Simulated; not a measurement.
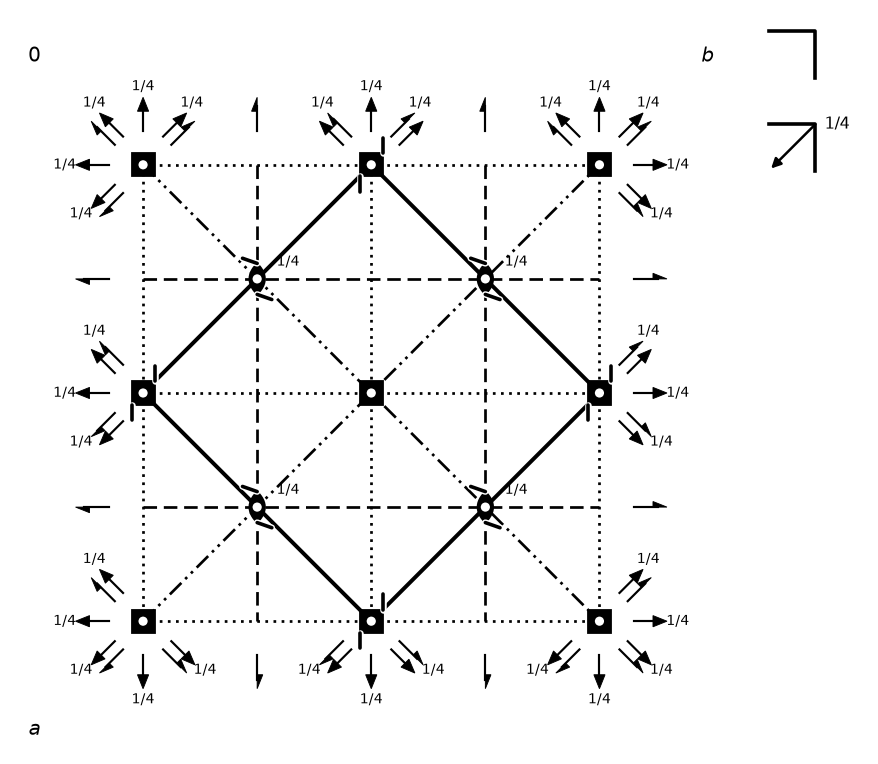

Symmetry elements of a space group, projected down c, computed from the operations of a computed or model structure of composition TlSe.

Symbols follow the International Tables: origin at the upper left, the third axis towards the viewer; heavy, dashed, dotted, dash-dotted and dash-dot-dot lines are mirror, in-plane glide, out-of-plane glide, diagonal (n; with arrows d) and double (e) glide planes seen edge on; arrows at the rim are 2 (full head) and 2₁ (half head) axes in the plane; the corner sign is a plane parallel to the page; fractions are heights. Handed screw axes carry their printed symbol instead of tails.

Which space group is it?

No. 140, I4/mcm; body-centred tetragonal, point group 4/mmm, 32 general positions a cell.

List the elements shown.

4₂ axes along c at (0, 1/2), (1/2, 0); 4 axes along c at (0, 0), (1/2, 1/2); 2₁ axes along c at (1/4, 1/4), (1/4, 3/4), (3/4, 1/4), (3/4, 3/4); inversion centres at (0, 0), (0, 1/2), (1/4, 1/4; c height 1/4), (1/4, 3/4; c height 1/4), (1/2, 0), (1/2, 1/2), (3/4, 1/4; c height 1/4), (3/4, 3/4; c height 1/4); e glide planes holding c and [1 1 0] or [−1 1 0]; mirror planes holding c and [1 1 0] or [−1 1 0]; c glide planes normal to a, at x = 0, 1/2; b glide planes normal to a, at x = 1/4, 3/4; c glide planes normal to b, at y = 0, 1/2; a glide planes normal to b, at y = 1/4, 3/4; a mirror plane normal to c at height 0; an n glide plane normal to c at height 1/4; 2 axes along [1 1 0] at heights 0, 1/4; 2 axes along [−1 1 0] at heights 0, 1/4; 2 axes along a at height 1/4; 2 axes along b at height 1/4; 2₁ axes along [1 1 0] at heights 0, 1/4; 2₁ axes along [−1 1 0] at heights 0, 1/4; 2₁ axes along a at height 0; 2₁ axes along b at height 0. Heights repeat every half period; positions are (a, b) fractions, modulo 1.

Write the general positions (in any order).

For each centring vector (0, 0, 0), (1/2, 1/2, 1/2):
x, y, z
−x, −y, −z
−y, x, z
y, −x, −z
−x, −y, z
x, y, −z
y, −x, z
−y, x, −z
x, −y, −z+1/2
−x, y, z+1/2
−y, −x, −z+1/2
y, x, z+1/2
−x, y, −z+1/2
x, −y, z+1/2
y, x, −z+1/2
−y, −x, z+1/2

Timing: the PBE-D4 relaxation behind this (8 atoms in its input) needed 34 s of wall time on 2 threads of AMD EPYC 7R13 (Zen 3), with a peak memory of 0.8 GiB. Launch command: `dft run input.yaml --threads 2 --pin off --max-ram 29491MiB --backend cpu --events-out ev --progress --plain --runs-dir out`. The host was shared with other jobs. The program was a development build.
